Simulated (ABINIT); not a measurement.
Run report: AlCu, single-point calculation

- system: AlCu (2 atoms in the cell)
- method: Kohn-Sham DFT of a periodic cell, LDA, PseudoDojo NC SR LDA v0.4.1 standard, no spin polarisation (ABINIT 10.8.3)

The structure derives from a Materials Project entry.

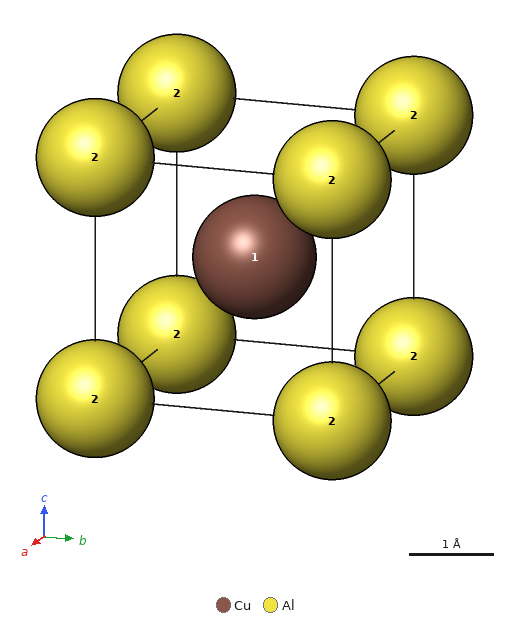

Fig. 1: The input geometry (spheres-only view of the cell of the calculation, seen slightly off an axis; atoms are numbered from 1 in the order of the input). An atom can appear more than once, as a periodic image.

## Results in brief

```csv
quantity,value
outcome,converged
space group (tolerance 0.01 Å),Pm-3m (221)
electrons treated,22
free energy,−5220.1608 eV
Fermi energy,9.741 eV
gap on the k-point mesh,none (metallic)
pressure,−8.70 GPa
largest force (length of the vector),under 0.001 eV/Å
hardware,"4 threads of Arm Neoverse V2, 24 GiB of memory available, shared host"
wall time,8.4 s (CPU time 33 s)
peak memory,0.24 GiB
```

The cell is under a tension of 8.7 GPa at this level, so it is not at its equilibrium volume.

## Input file
```
# Pseudopotentials
pp_dirpath "./"
pseudos "Cu.upf, Al.upf"

# Structure
acell 5.6644710661 5.6644710661 5.6644710661
rprim
     1.0000000000     0.0000000000     0.0000000000
     0.0000000000     1.0000000000     0.0000000000
     0.0000000000     0.0000000000     1.0000000000
ntypat 2
znucl 29 13
natom 2
typat 1 2
xred
     0.5000000000     0.5000000000     0.5000000000
     0.0000000000     0.0000000000     0.0000000000

# Plane-wave basis
ecut 1251.723767 eV

# k points
kptopt 1
ngkpt 7 7 7
nshiftk 1
shiftk 0.0 0.0 0.0

# Exchange and correlation
ixc 7

# Bands and occupations
nband 15
occopt 3
tsmear 0.00183747

# SCF cycle
nstep 100
tolvrs 1.0e-10

# Output
iomode 3
prtwf 0
prteig 0
prtebands 0
enunit 1
prtden 1
prtvha 1
prtvclmb 1
prtpot 1
prtelf 1
```

Run as:
```bash
mpirun --bind-to none -np 4 abinit run.abi > log 2>&1
```

## Output
```
.Version 10.8.3 of ABINIT
 Symmetries : space group Pm -3 m (#221); Bravais cP (primitive cubic)
================================================================================
 Values of the parameters that define the memory need of the present run
     intxc =       0    ionmov =       0      iscf =       7    lmnmax =       6
     lnmax =       6     mgfft =      36  mpssoang =       3    mqgrid =    3001
     natom =       2  nloc_mem =       1    nspden =       1   nspinor =       1
    nsppol =       1      nsym =      48    n1xccc =    2501    ntypat =       2
    occopt =       3   xclevel =       1
       mpw =        2726          nfft =       46656          nkpt =          20
================================================================================
================================================================================

--------------------------------------------------------------------------------
------------- Echo of variables that govern the present computation ------------
--------------------------------------------------------------------------------
 -outvars: echo values of preprocessed input variables --------
            acell      5.6644710661E+00  5.6644710661E+00  5.6644710661E+00 Bohr
              amu      6.35460000E+01  2.69815390E+01
             ecut      4.60000000E+01 Hartree
           enunit           1
              ixc           7
         kptrlatt        7    0    0      0    7    0      0    0    7
          kptrlen      3.96512975E+01
            natom           2
            nband          15
            ngfft          36      36      36
             nkpt          20
            nstep         100
             nsym          48
           ntypat           2
           occopt           3
        prtebands           0
           prteig           0
           prtelf           1
           prtpot           1
         prtvclmb           1
           prtvha           1
            prtwf           0
          spgroup         221
           tolvrs      1.00000000E-10
           tsmear      1.83747000E-03 Hartree
            typat      1  2
           xangst      1.4987544990E+00  1.4987544990E+00  1.4987544990E+00
                       0.0000000000E+00  0.0000000000E+00  0.0000000000E+00
            xcart      2.8322355330E+00  2.8322355330E+00  2.8322355330E+00
                       0.0000000000E+00  0.0000000000E+00  0.0000000000E+00
             xred      5.0000000000E-01  5.0000000000E-01  5.0000000000E-01
                       0.0000000000E+00  0.0000000000E+00  0.0000000000E+00
            znucl       29.00000   13.00000

================================================================================

 chkinp: Checking input parameters for consistency.

================================================================================
== DATASET  1 ==================================================================

--- !DatasetInfo
iteration_state: {dtset: 1, }
dimensions: {natom: 2, nkpt: 20, mband: 15, nsppol: 1, nspinor: 1, nspden: 1, mpw: 2726, }
cutoff_energies: {ecut:  46.0, pawecutdg:  -1.0, }
electrons: {nelect:   2.20000000E+01, charge:   0.00000000E+00, occopt:   3.00000000E+00, tsmear:   1.83747000E-03, }
meta: {optdriver: 0, ionmov: 0, optcell: 0, iscf: 7, paral_kgb: 0, }
...

 Exchange-correlation functional for the present dataset will be:
  LDA: Perdew-Wang 92 LSD fit to Ceperley-Alder data - ixc=7
  J.P.Perdew and Y.Wang, PRB 45, 13244 (1992)

 Real(R)+Recip(G) space primitive vectors, cartesian coordinates (Bohr,Bohr^-1):
 R(1)=  5.6644711  0.0000000  0.0000000  G(1)=  0.1765390  0.0000000  0.0000000
 R(2)=  0.0000000  5.6644711  0.0000000  G(2)=  0.0000000  0.1765390  0.0000000
 R(3)=  0.0000000  0.0000000  5.6644711  G(3)=  0.0000000  0.0000000  0.1765390
 Unit cell volume ucvol=  1.8175154E+02 bohr^3
 Angles (23,13,12)=  9.00000000E+01  9.00000000E+01  9.00000000E+01 degrees

 getcut: wavevector=  0.0000  0.0000  0.0000  ngfft=  36  36  36
         ecut(hartree)=     46.000   => boxcut(ratio)=   2.08161

--- Pseudopotential description ------------------------------------------------
- pspini: atom type   1  psp file is ./Cu.upf
12 -1012 2 -1 1456                            pspcod,pspxc,lmax,lloc,mmax
     nproj     2     2     2

- pspini: atom type   2  psp file is ./Al.upf
12 -1012 2 -1 1854                            pspcod,pspxc,lmax,lloc,mmax
     nproj     2     2     2

   4.91315214E+02                                ecore*ucvol(ha*bohr**3)
--------------------------------------------------------------------------------

================================================================================

--- !BeginCycle
iteration_state: {dtset: 1, }
solver: {iscf: 7, nstep: 100, nline: 4, wfoptalg: 0, }
tolerances: {tolvrs: 1.00E-10, }
...

     iter   Etot(hartree)      deltaE(h)  residm     vres2
 ETOT  1  -189.05766939610    -1.891E+02 4.258E-01 7.201E+03
 ETOT  2  -189.05120251944     6.467E-03 1.437E-01 1.419E+04
 ETOT  3  -191.37430244819    -2.323E+00 4.348E-02 2.498E+03
 ETOT  4  -191.62257059266    -2.483E-01 2.085E-02 1.075E+03
 ETOT  5  -191.70928305787    -8.671E-02 9.789E-03 6.256E+02
 ETOT  6  -191.75009732002    -4.081E-02 8.668E-03 3.722E+02
 ETOT  7  -191.83731444323    -8.722E-02 1.492E-03 1.163E-01
 ETOT  8  -191.83680518574     5.093E-04 1.478E-03 2.570E+00
 ETOT  9  -191.83733669006    -5.315E-04 3.431E-04 1.451E-01
 ETOT 10  -191.83737009667    -3.341E-05 4.176E-04 5.107E-04
 ETOT 11  -191.83737015339    -5.673E-08 1.112E-04 2.113E-04
 ETOT 12  -191.83737020326    -4.986E-08 1.375E-04 6.432E-06
 ETOT 13  -191.83737020485    -1.590E-09 6.878E-05 1.855E-07
 ETOT 14  -191.83737020488    -3.649E-11 7.683E-05 7.205E-12

 At SCF step   14       vres2   =  7.21E-12 < tolvrs=  1.00E-10 =>converged.

 Compute ELF
--------------------------------------------------------------------------------

 Compute kinetic energy density

 Compute gradient of the electron density
 Electron Localization Function (ELF) [min:0;max:1]
)     Maximum=    7.5677E-01  at reduced coord.    0.5000    0.5000    0.6389
)     Minimum=    1.9273E-06  at reduced coord.    0.0000    0.0000    0.0000
   Integrated=    6.7801E+01

--------------------------------------------------------------------------------
 End of ELF section

 Cartesian components of stress tensor (hartree/bohr^3)
  sigma(1 1)=  2.95749686E-04  sigma(3 2)=  0.00000000E+00
  sigma(2 2)=  2.95749686E-04  sigma(3 1)=  0.00000000E+00
  sigma(3 3)=  2.95749686E-04  sigma(2 1)=  0.00000000E+00

--- !ResultsGS
iteration_state: {dtset: 1, }
comment   : Summary of ground state results
lattice_vectors:
- [  5.6644711,   0.0000000,   0.0000000, ]
- [  0.0000000,   5.6644711,   0.0000000, ]
- [  0.0000000,   0.0000000,   5.6644711, ]
lattice_lengths: [   5.66447,    5.66447,    5.66447, ]
lattice_angles: [ 90.000,  90.000,  90.000, ] # degrees, (23, 13, 12)
lattice_volume:   1.8175154E+02
convergence: {deltae: -3.649E-11, res2:  7.205E-12, residm:  7.683E-05, diffor: null, }
etotal    :  -1.91837370E+02
entropy   :   0.00000000E+00
fermie    :   3.57978318E-01
cartesian_stress_tensor: # hartree/bohr^3
- [  2.95749686E-04,   0.00000000E+00,   0.00000000E+00, ]
- [  0.00000000E+00,   2.95749686E-04,   0.00000000E+00, ]
- [  0.00000000E+00,   0.00000000E+00,   2.95749686E-04, ]
pressure_GPa:  -8.7013E+00
xred      :
- [  5.0000E-01,   5.0000E-01,   5.0000E-01, Cu]
- [  0.0000E+00,   0.0000E+00,   0.0000E+00, Al]
cartesian_forces: # hartree/bohr
- [ -0.00000000E+00,  -0.00000000E+00,  -0.00000000E+00, ]
- [ -0.00000000E+00,  -0.00000000E+00,  -0.00000000E+00, ]
force_length_stats: {min:   0.00000000E+00, max:   0.00000000E+00, mean:   0.00000000E+00, }
...

 Integrated electronic density in atomic spheres:
 ------------------------------------------------
 Atom  Sphere_radius  Integrated_density
    1        2.00000         17.37568207
    2        2.00000          0.89293091
================================================================================

 ----iterations are completed or convergence reached----

 Mean square residual over all n,k,spin=   43.236E-08; max=  76.826E-06
 reduced coordinates (array xred) for    2 atoms
       0.500000000000      0.500000000000      0.500000000000
       0.000000000000      0.000000000000      0.000000000000
 rms dE/dt=  0.0000E+00; max dE/dt=  0.0000E+00; dE/dt below (all hartree)
    1       0.000000000000      0.000000000000      0.000000000000
    2       0.000000000000      0.000000000000      0.000000000000

 cartesian coordinates (angstrom) at end:
    1      1.49875449898300     1.49875449898300     1.49875449898300
    2      0.00000000000000     0.00000000000000     0.00000000000000

 cartesian forces (hartree/bohr) at end:
    1     -0.00000000000000    -0.00000000000000    -0.00000000000000
    2     -0.00000000000000    -0.00000000000000    -0.00000000000000
 frms,max,avg= 0.0000000E+00 0.0000000E+00   0.000E+00  0.000E+00  0.000E+00 h/b

 cartesian forces (eV/Angstrom) at end:
    1     -0.00000000000000    -0.00000000000000    -0.00000000000000
    2     -0.00000000000000    -0.00000000000000    -0.00000000000000
 frms,max,avg= 0.0000000E+00 0.0000000E+00   0.000E+00  0.000E+00  0.000E+00 e/A
 length scales=  5.664471066100  5.664471066100  5.664471066100 bohr
              =  2.997508997966  2.997508997966  2.997508997966 angstroms
 Fermi (or HOMO) energy (eV) =   9.74109   Average Vxc (eV)= -11.82938
 Eigenvalues (   eV  ) for nkpt=  20  k points:
 kpt#   1, nband= 15, wtk=  0.00292, kpt=  0.0000  0.0000  0.0000 (reduced coord)
-103.47353  -61.31716  -61.31716  -61.31716   -1.81555    4.83491    4.83491    5.84643
   5.84643    5.84643   13.43665   13.43665   13.43665   16.11628   16.11628
 prteigrs : prtvol=0 or 1, do not print more k-points.

--- !EnergyTerms
iteration_state     : {dtset: 1, }
comment             : Components of total free energy in Hartree
kinetic             :  8.75965305195748E+01
hartree             :  7.62207149451760E+01
xc                  : -2.41513911464865E+01
Ewald energy        : -1.00734980784073E+02
psp_core            :  2.70322456000065E+00
local_psp           : -2.00383447337159E+02
non_local_psp       : -3.30878134359313E+01
internal            : -1.91837162678898E+02
'-kT*entropy'       : -2.07525984582615E-04
total_energy        : -1.91837370204883E+02
total_energy_eV     : -5.22016077705831E+03
band_energy         : -1.84797910166134E+01
...

 Cartesian components of stress tensor (hartree/bohr^3)
  sigma(1 1)=  2.95749686E-04  sigma(3 2)=  0.00000000E+00
  sigma(2 2)=  2.95749686E-04  sigma(3 1)=  0.00000000E+00
  sigma(3 3)=  2.95749686E-04  sigma(2 1)=  0.00000000E+00

-Cartesian components of stress tensor (GPa)         [Pressure= -8.7013E+00 GPa]
- sigma(1 1)=  8.70125618E+00  sigma(3 2)=  0.00000000E+00
- sigma(2 2)=  8.70125618E+00  sigma(3 1)=  0.00000000E+00
- sigma(3 3)=  8.70125618E+00  sigma(2 1)=  0.00000000E+00

== END DATASET(S) ==============================================================
================================================================================

 -outvars: echo values of variables after computation  --------
            acell      5.6644710661E+00  5.6644710661E+00  5.6644710661E+00 Bohr
           etotal     -1.9183737020E+02
            fcart     -0.0000000000E+00 -0.0000000000E+00 -0.0000000000E+00
                      -0.0000000000E+00 -0.0000000000E+00 -0.0000000000E+00
           strten      2.9574968617E-04  2.9574968617E-04  2.9574968617E-04
                       0.0000000000E+00  0.0000000000E+00  0.0000000000E+00
           xangst      1.4987544990E+00  1.4987544990E+00  1.4987544990E+00
                       0.0000000000E+00  0.0000000000E+00  0.0000000000E+00
             xred      5.0000000000E-01  5.0000000000E-01  5.0000000000E-01
                       0.0000000000E+00  0.0000000000E+00  0.0000000000E+00
 Calculation completed.
```
